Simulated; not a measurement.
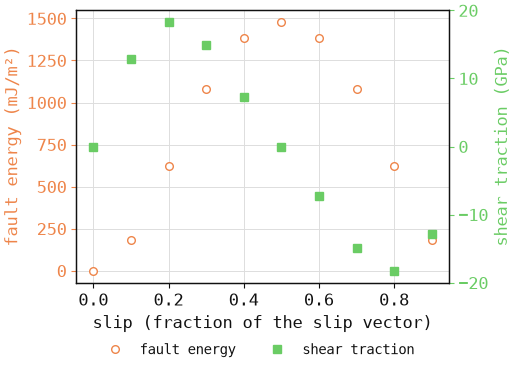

The plot gives the computed fault energy and shear traction against slip for Rh, space group Fm-3m (No. 225).

Structure:
```
CELL_PARAMETERS angstrom
1.90155 -1.90155 0.00000
1.90155 0.00000 -1.90155
7.60620 7.60620 7.60620
ATOMIC_POSITIONS crystal
Rh 0.66667 0.66667 0.08332
Rh 0.00000 0.00000 0.91665
Rh 0.33333 0.33333 0.24998
Rh 0.66667 0.66667 0.58332
Rh 0.00000 0.00000 0.41665
Rh 0.33333 0.33333 0.74998
```

How it was computed, with an electronic-structure code: rigid slide of a crystal across a plane by tilting cell vector c, one fault a cell, unrelaxed, by plane-wave density functional theory with PAW datasets, free energies less that of the undisturbed cell; scalar-relativistic. Level: PBEsol, no spin polarisation.

- wave cutoff: 420 eV
- k mesh: 20×20×4
- occupations: Gaussian
- smearing width: 0.15 eV
- k shift: (0, 0, 0) (mesh steps)
- start: as given
- height of the cut: 0 (fraction of cell vector c)
- slip vector: (1, 0) (multiples of cell vectors a and b)

The points at slip 0.6, 0.7, 0.8 and 0.9 follow from computed ones by symmetry.

How high is the barrier to slip, and is there a metastable fault?

Answer. The highest fault energy among the points, a lower bound to the barrier to rigid slip along this vector, is 1480 mJ/m² at slip 0.5; no local minimum, hence no metastable fault, shows among the points.

Read off the course of the shear traction.

Answer. It goes from 0.00 GPa at slip 0.0 to −12.80 GPa at 0.9, not monotonically, with a high of 18.24 GPa at 0.2 and a low of −18.24 GPa at 0.8.

What does the calculation give for the spacing at cut?

Answer. 2.2 Å.

Limits of the calculation: reference crystal is not relaxed.

Time and hardware: 6 of the runs behind this (PBEsol single point; inputs of 6 atoms) needed 24 to 93 s of wall time each (median 86 s), on 2 threads of Arm Neoverse V2 or Intel Xeon Platinum 8175M (Skylake/Cascade Lake). Launch command: `dft run input.yaml --threads 2 --pin off --max-ram 5120MiB --backend cpu --events-out ev --progress --plain --runs-dir out`. The hosts were shared, so the times are rough. The program was a development build.
